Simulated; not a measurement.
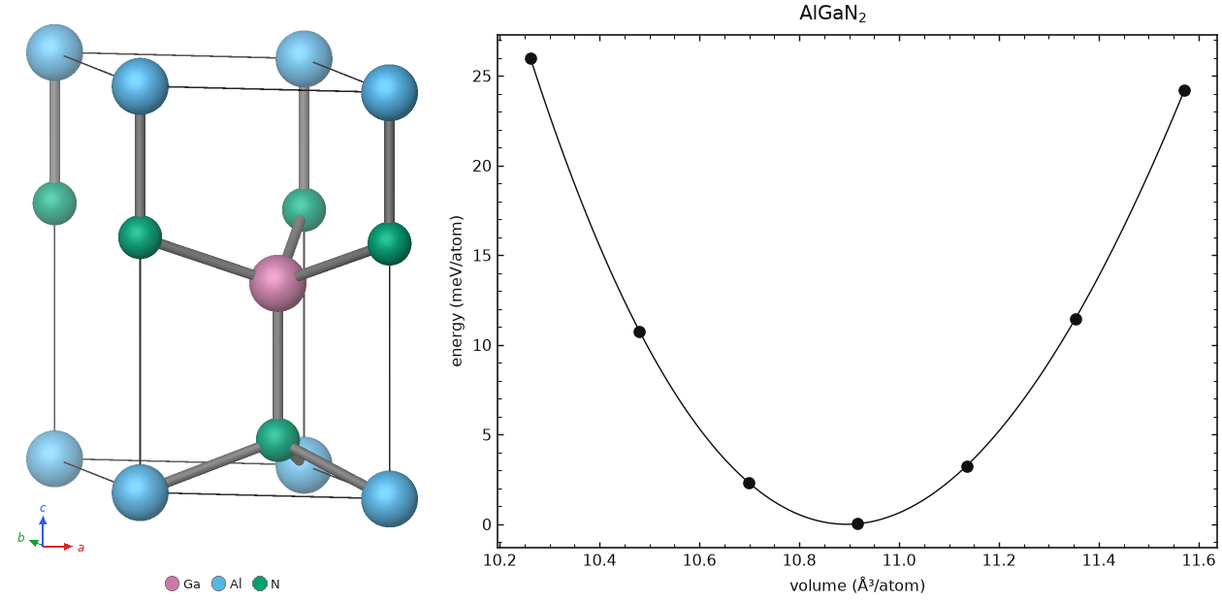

The plot gives the computed energy against volume for AlGaN₂, space group P3m1 (No. 156). The conventional cell is drawn beside the plot.

The given structure:
```yaml
crystal:
  lattice:
    - [3.14528, 0.00000, 0.00000]
    - [-1.57264, 2.72389, 0.00000]
    - [0.00000, 0.00000, 5.09689]
  atoms:
    - { symbol: Ga, position: [0.66667, 0.33333, 0.49717] }
    - { symbol: Al, position: [0.00000, 0.00000, 0.99926] }
    - { symbol: N, position: [0.00000, 0.00000, 0.62816] }
    - { symbol: N, position: [0.66667, 0.33333, 0.11180] }
```

How it was computed, with an electronic-structure code: plane-wave DFT, no spin polarisation; energies at scaled volumes of the given cell, shape and fractions fixed, counted from the fit's minimum, third-order Birch-Murnaghan fit. Level: r2SCAN.

```tsv
setting	value
k mesh	10×10×5
occupations	Fermi–Dirac
smearing width	0.05 eV
potentials	built-in PAW
wave cutoff	500 eV
density cutoff	2000 eV
```

This calculation gives: equilibrium volume 10.89 Å³/atom and bulk modulus 204 GPa.

Now the level changes from r2SCAN to LDA. The second calculation uses wave cutoff 420.0 eV. What happens?

The equilibrium volume falls from 10.89 to 10.64 Å³/atom (−2.3 %) and the bulk modulus hardly changes (204 and 207 GPa).

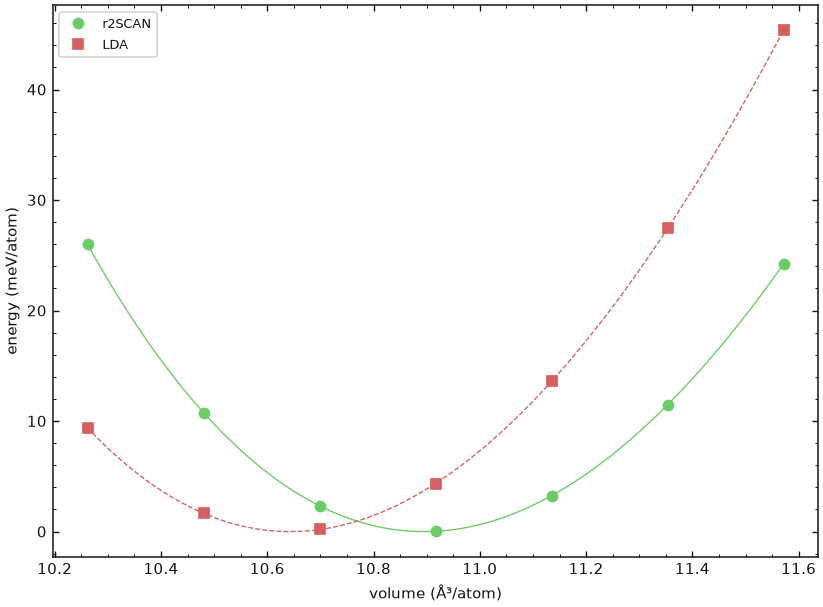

The two results together.

For both, limits of the calculation: the atomic fractions, and in a volume scan the shape, are frozen while scaling, which makes layered, chain and framework solids too stiff.

V0 and the bulk modulus come from third-order Birch–Murnaghan fits.

Wall time of the runs with 4 atoms in the input: LDA single point (7 runs), 2.4 to 3.8 s each; r2SCAN single point (7 runs), 5 to 6.4 s each; LDA equation of state, 19 s; r2SCAN equation of state, 40 s. They ran on one thread of Intel Xeon at 2.3 GHz. Each time covers all that its run computed. The hosts were shared, so the times are rough. The program was a development build.
